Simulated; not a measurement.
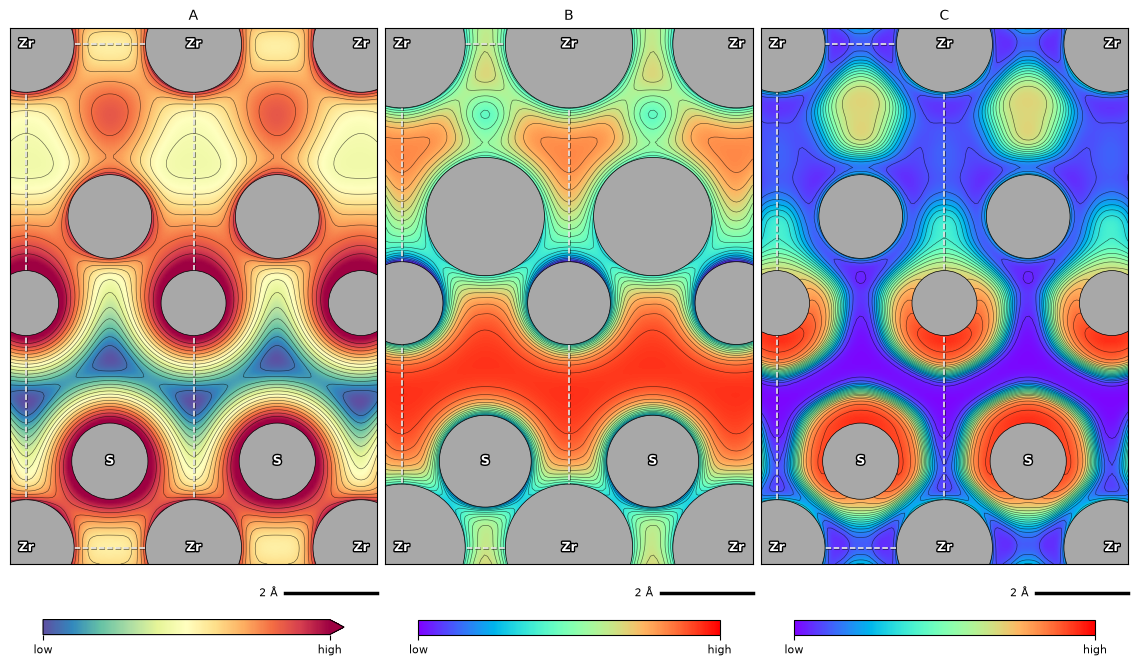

ZrS3: 3 fields on the (101) plane of the conventional cell, with unlabelled colour scales. Grey discs cover the atomic cores.

Space group P2₁/m; a structure from a database of computed crystals, not necessarily the ambient phase; started from the database structure prototype, which need not be the ambient phase.

The calculation used an electronic-structure code, DFT, PBE, plane waves, PAW.

Which field does each panel show? The fields are: electron localisation function, electrostatic potential energy of an electron and valence pseudo-density.

Panel A: valence pseudo-density. Panel B: electrostatic potential energy of an electron (low next to the atoms, rising into the space between them). Panel C: electron localisation function. From the grid: Zr–S (2.62 Å): ρ is about 0.39 e/Å³ halfway; the ELF peaks at about 0.85 in the valence shell of S, 0.8 Å from its nucleus, and is about 0.35 at the midpoint.

The PBE band structure behind this (8 atoms in its input) needed 16 s of wall time on 2 threads of AMD EPYC 7R13 (Zen 3), with a peak memory of 0.84 GiB. The host was shared with other jobs. The program was a development build.
